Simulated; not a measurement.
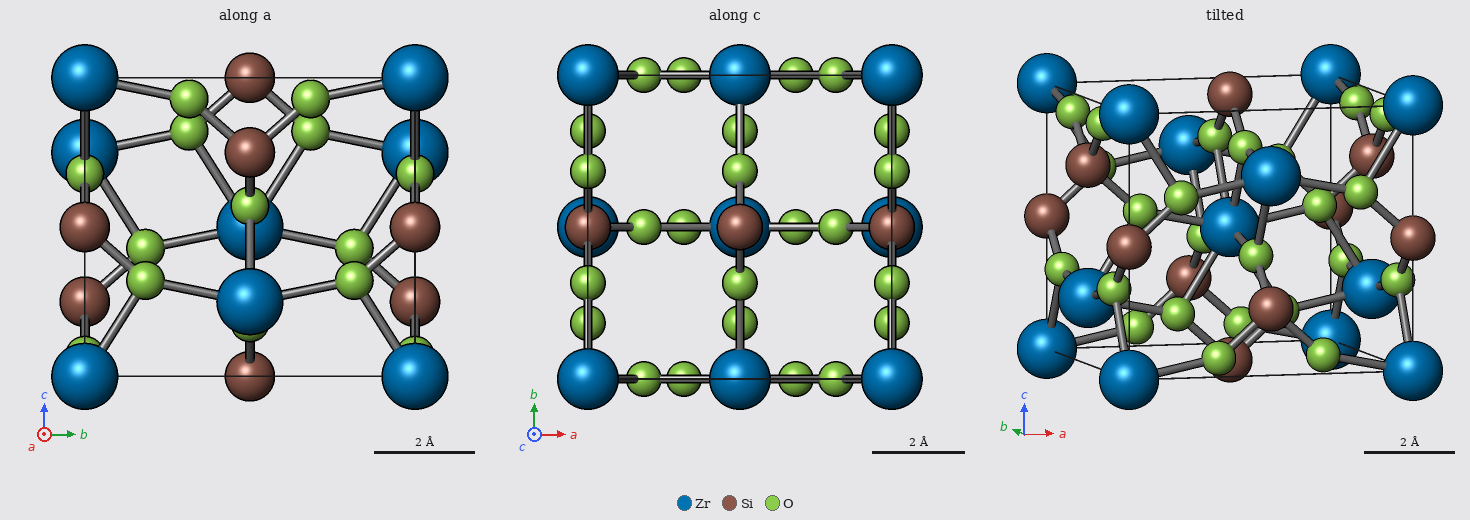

An orthographic ball-and-stick view of the structure, along the a axis, along the c axis and slightly off an axis. Thin lines show the conventional unit cell, with boundary atoms drawn in all their periodic places. Cell: a = 6.624 Å, b = 6.624 Å, c = 5.989 Å, α = 90.00°, β = 90.00°, γ = 90.00°.

In words:

- The structure is one of ZrSiO₄.
- It belongs to space group I4_1/amd (No. 141) and has a body-centred tetragonal lattice.
- It has 24 atoms to the cell (4 Zr, 4 Si, 16 O).
- Around each Zr lie eight O at about 2.1 to 2.3 Å. Each Si atom is coordinated by four O in a distorted tetrahedral arrangement at about 1.6 Å. Each O has two Zr and one Si (about 2.1 to 2.3 Å to Zr, 1.6 Å to Si). Some metal-metal contacts may not be counted.
- The bonds build a three-dimensional framework.

The structure comes from a structure as deposited in the Crystallography Open Database. Earlier steps of the study may have refined or changed the cell and positions. It was run through an electronic-structure code as a DFT input.

Run time: the r2SCAN single point behind this (12 atoms in its input) took 9.6 s of wall time on 4 threads of Arm Neoverse V1, with a peak memory of 0.98 GiB. Command: `dft run input.yaml --threads 4 --pin off --max-ram 7372MiB --backend cpu --events-out ev --progress --plain --runs-dir out`. The host was shared, and the program was a development build.
